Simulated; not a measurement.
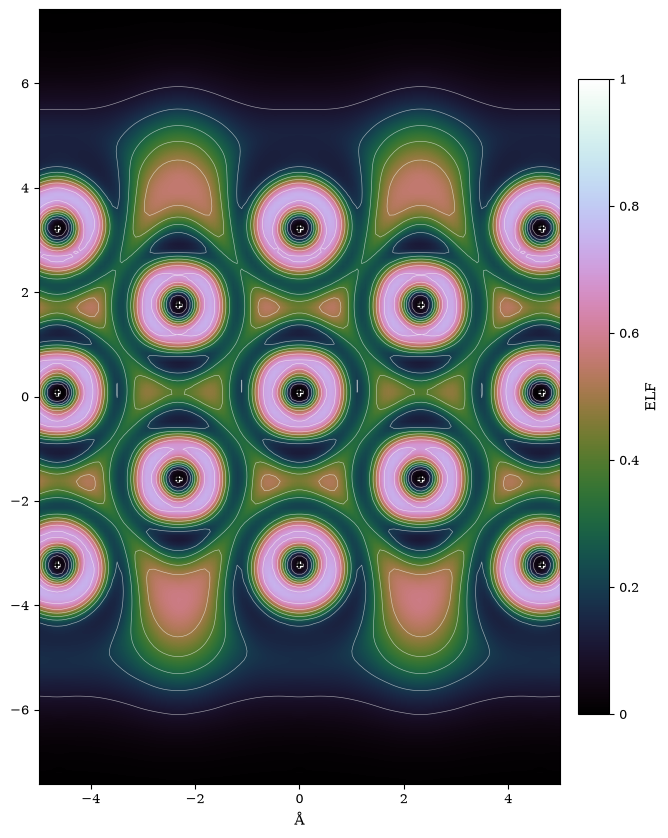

The ELF on a plane through atoms (crosses mark nuclei in the plane).

These are results of DFT PBE+D3(BJ), scalar-relativistic, plane waves, PAW, not measurements.

Candidates:
A. Ta (slab), a = 6.57 Å, b = 6.57 Å, c = 23.57 Å, α = 90.00°, β = 90.00°, γ = 90.00°. Relaxed with some atoms or directions held in place (force components of up to 1.3 eV/Å remain).
B. Mo$_{16}$H$_{2}$N (slab), a = 5.42 Å, b = 5.42 Å, c = 26.25 Å, α = 90.00°, β = 90.00°, γ = 109.47°. Relaxed with some atoms or directions held in place (force components of up to 0.6 eV/Å remain); computed without spin polarisation.
C. Mo (slab), a = 5.42 Å, b = 5.42 Å, c = 23.64 Å, α = 90.00°, β = 90.00°, γ = 109.47°. Relaxed with some atoms or directions held in place (force components of up to 0.5 eV/Å remain); computed without spin polarisation.

Question: Which system is this?

Answer: Candidate A: Ta on the (110) plane of the calculation cell, a cut from vacuum to vacuum, which holds Ta. Ta–Ta (2.74 Å): the ELF is about 0.30 at the midpoint. Ta–Ta (2.84 Å): the ELF is about 0.30 at the midpoint.

Time and hardware: 3 timed runs behind this (PBE+D3(BJ) relaxation; inputs of 16 to 20 atoms) took 72 s to 5.4 min of wall time each, on 2 to 4 threads of various AMD EPYC and Intel Xeon processors. The hosts were shared with other jobs. The program was a development build.
